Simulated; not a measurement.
The coordinates of a crystal:

```yaml
crystal:
  lattice:
    - [-5.31180, 0.00000, 0.00000]
    - [0.00000, 0.00000, 5.42020]
    - [0.00000, 5.31180, 0.00000]
  atoms:
    - { symbol: Cl, position: [0.25000, 0.25000, 0.25000] }
    - { symbol: Cu, position: [0.00000, 0.00000, 0.00000] }
    - { symbol: Cl, position: [0.75000, 0.25000, 0.75000] }
    - { symbol: Cl, position: [0.75000, 0.75000, 0.25000] }
    - { symbol: Cl, position: [0.25000, 0.75000, 0.75000] }
    - { symbol: Cu, position: [0.50000, 0.00000, 0.50000] }
    - { symbol: Cu, position: [0.50000, 0.50000, 0.00000] }
    - { symbol: Cu, position: [0.00000, 0.50000, 0.50000] }
```

**Summarise the structure in words.**

The formula is CuCl. Strictly the space group is I-4m2 (No. 119, within 0.01 Å). It is a distorted form of a face-centred cubic structure, space group F-43m (No. 216) within 0.25 Å: zinc blende (sphalerite type). Counting shared atoms by their share gives 4 Cu, 4 Cl, or 8 atoms. The polyhedra are CuCl4 tetrahedra; they share corners. Cl bonds to four Cu in a tetrahedral arrangement at 2.32 Å. The Cu atoms are each bonded to four Cl in a tetrahedral arrangement at 2.32 Å. The bonds build a three-dimensional framework.

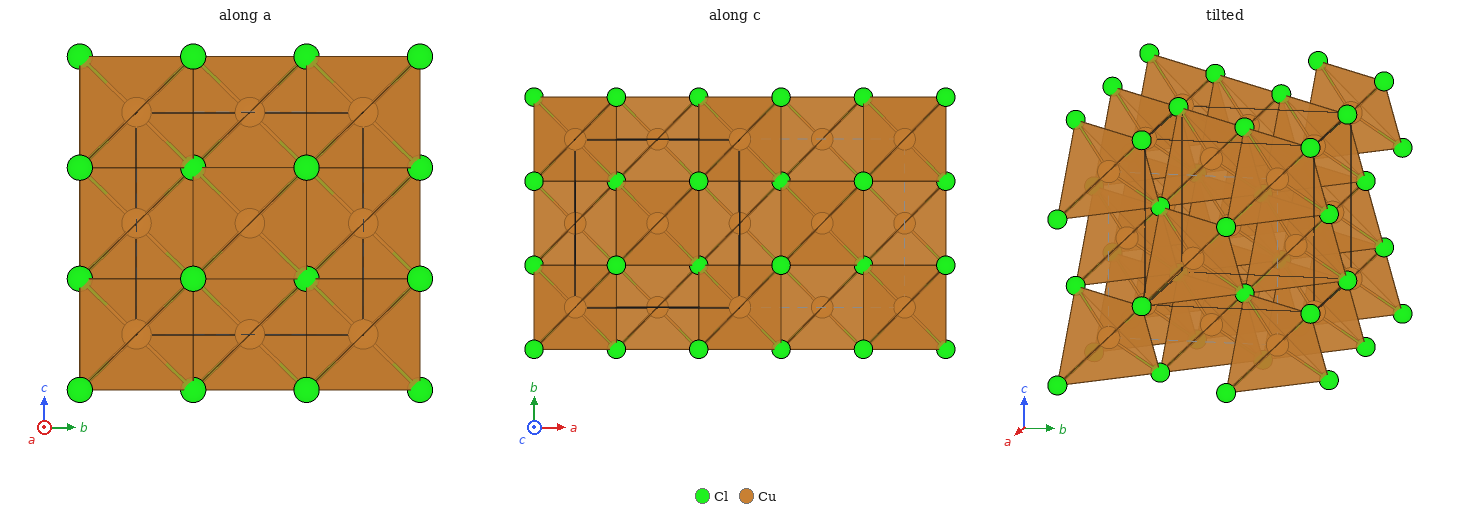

This polyhedral model is shown along the a axis, along the c axis and slightly off an axis. A block of 2×1×1 cells is shown, with one drawn cell (a repeat of the simulation cell) in solid outline. A few atoms beyond the faces are included. Colours: copper orange, chlorine green.

The cell started as a structure as deposited in the Crystallography Open Database. The cell was then strained or its atoms displaced on purpose. A calculation with the program used it as input.

At this level of theory the cell isn't at rest (stretched, at -5 GPa), so its distances can differ from those at equilibrium, the more so the softer the solid.

Cost: the run behind this (2 atoms in its input) took 14 s of wall time on one thread of Arm Neoverse V2, with a peak memory of 0.44 GiB. The command was `dft run input.yaml --threads 1 --pin off --max-ram 3072MiB --backend cpu --events-out ev --progress --plain --runs-dir out`. The host was shared with other jobs. The program was a development build.
